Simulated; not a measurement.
System: YB2Pd2C.

Space group I4/mmm. The cell comes from a database of computed structures, not from a measurement.

```cif
data_structure
_symmetry_space_group_name_H-M 'P 1'
_symmetry_Int_Tables_number 1
_cell_length_a 3.7903
_cell_length_b 3.7903
_cell_length_c 10.7592
_cell_angle_alpha 90.000
_cell_angle_beta 90.000
_cell_angle_gamma 90.000
_cell_volume 154.57
loop_
_atom_site_label
_atom_site_type_symbol
_atom_site_fract_x
_atom_site_fract_y
_atom_site_fract_z
_atom_site_occupancy
Y1 Y 0.50000 0.50000 0.00000 1
Y2 Y 0.00000 0.00000 0.50000 1
B1 B 0.00000 0.00000 0.13717 1
B2 B 0.50000 0.50000 0.63717 1
B3 B 0.50000 0.50000 0.36283 1
B4 B 0.00000 0.00000 0.86283 1
Pd1 Pd 0.00000 0.50000 0.25000 1
Pd2 Pd 0.50000 0.00000 0.75000 1
Pd3 Pd 0.50000 0.00000 0.25000 1
Pd4 Pd 0.00000 0.50000 0.75000 1
C1 C 0.00000 0.00000 0.00000 1
C2 C 0.50000 0.50000 0.50000 1
```

Level of theory: DFT PBE, scalar-relativistic, plane waves, PAW.

> Which states lie at the band edges, or at the Fermi level if it is a metal?

The calculation finds no gap at the Fermi level.
The states at the Fermi level: Y 4d (30 %), Pd 4d (30 %) and B 2p (25 %) by Löwdin projection on a minimal orbital set; in space Pd about 55 %, Y about 20 %, B about 15 % and C about 15 %. The two measures disagree here: the projection uses a minimal set of atomic orbitals, while the spatial cells share out diffuse density by volume.

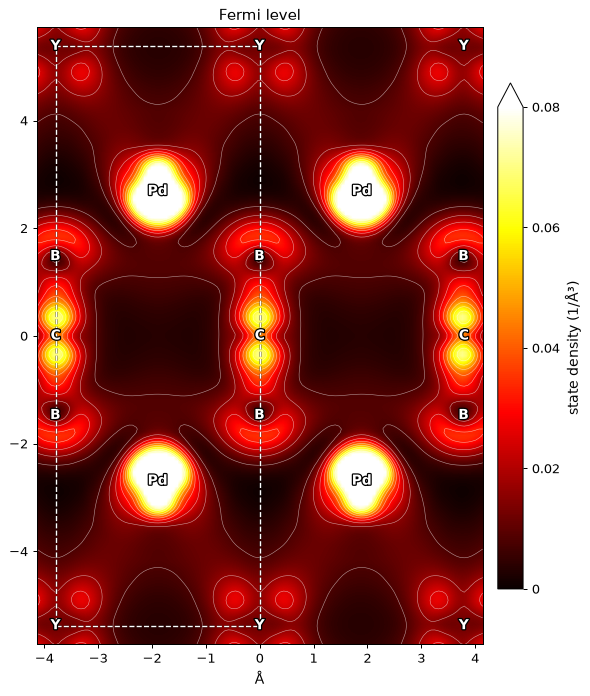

Computed densities of these states (window −0.25 to +0.25 eV about the Fermi level) on the (010) plane of the conventional cell.

Core electrons are frozen (PAW), so the fields are smoothed inside the atomic spheres.

Cost of the run: 12 s on 2 threads of Arm Neoverse N1 (shared host), peak memory 0.49 GiB.
